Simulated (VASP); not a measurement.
This input was run:

POSCAR:
```
RbH
1.0
    0.0000000000      3.0185000000      3.0185000000
    3.0185000000      0.0000000000      3.0185000000
    3.0185000000      3.0185000000      0.0000000000
Rb H
1 1
Direct
    0.0000000000      0.0000000000      0.0000000000
    0.5000000000      0.5000000000      0.5000000000
```

INCAR.step1:
```
SYSTEM = RbH
ALGO = Fast
EDIFF = 1E-6
ENCUT = 520
GGA = PS
ISIF = 2
ISMEAR = 0
LASPH = .True.
LCHARG = .True.
LREAL = .False.
LWAVE = .False.
NBANDS = 12
NELM = 100
PREC = Accurate
SIGMA = 0.02
```

KPOINTS.step1:
```
k-points
0
Gamma
  8 8 8
  0 0 0
```

INCAR.step2:
```
SYSTEM = RbH
ALGO = Fast
EDIFF = 1E-6
ENCUT = 520
GGA = PS
ICHARG = 11
ISIF = 2
ISMEAR = 0
LASPH = .True.
LCHARG = .False.
LREAL = .False.
LWAVE = .False.
NBANDS = 12
NELM = 100
PREC = Accurate
SIGMA = 0.05
```

KPOINTS.step2:
```
path GXWKGLUWLK,UX
10
line-mode
reciprocal
 0.0000000000  0.0000000000  0.0000000000  G
 0.5000000000  0.0000000000  0.5000000000  X

 0.5000000000  0.0000000000  0.5000000000  X
 0.5000000000  0.2500000000  0.7500000000  W

 0.5000000000  0.2500000000  0.7500000000  W
 0.3750000000  0.3750000000  0.7500000000  K

 0.3750000000  0.3750000000  0.7500000000  K
 0.0000000000  0.0000000000  0.0000000000  G

 0.0000000000  0.0000000000  0.0000000000  G
 0.5000000000  0.5000000000  0.5000000000  L

 0.5000000000  0.5000000000  0.5000000000  L
 0.6250000000  0.2500000000  0.6250000000  U

 0.6250000000  0.2500000000  0.6250000000  U
 0.5000000000  0.2500000000  0.7500000000  W

 0.5000000000  0.2500000000  0.7500000000  W
 0.5000000000  0.5000000000  0.5000000000  L

 0.5000000000  0.5000000000  0.5000000000  L
 0.3750000000  0.3750000000  0.7500000000  K

 0.6250000000  0.2500000000  0.6250000000  U
 0.5000000000  0.0000000000  0.5000000000  X
```

System: rocksalt RbH, space group Fm-3m (No. 225), 2 atoms in the primitive cell.

Computed with VASP: PBEsol, VASP PAW PBE potentials, release 64 (Rb_sv, H), no spin polarisation, no spin-orbit coupling, 8×8×8 k mesh, 520 eV cutoff, Gaussian smearing of 0.02 eV.

What does the calculation give for the electronic structure? The path is Γ–X–W–K–Γ–L–U–W–L–K|U–X.

A semiconductor. The gap along this path is 2.73 eV and direct: both edges lie at L. The top valence level at L is a single band, not degenerate (spin aside). The top valence band spans 1.9 eV and the lowest conduction band 3.9 eV. The direct gaps are 5.17 eV at W, 2.73 eV at L and 4.69 eV at K.

The PAW data sets were made with another functional. LDA, GGA and most meta-GGA functionals understate gaps.

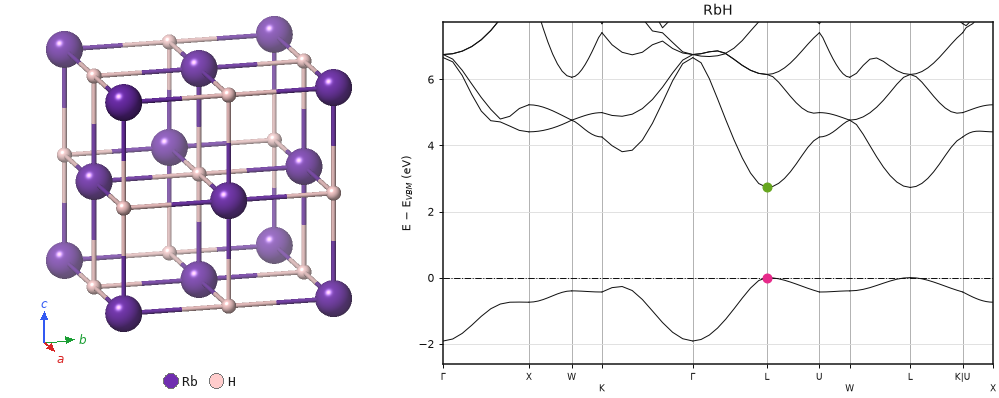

Band structure, beside the structure. Energies are counted from the top of the valence band.

The PBEsol band structure behind this (2 atoms in its input) took 45 s (wall time) on one MPI rank of Intel Xeon Platinum 8488C (Sapphire Rapids). The command was `mpirun -np 1 vasp_std > vasp.out`. The host was shared with other jobs.
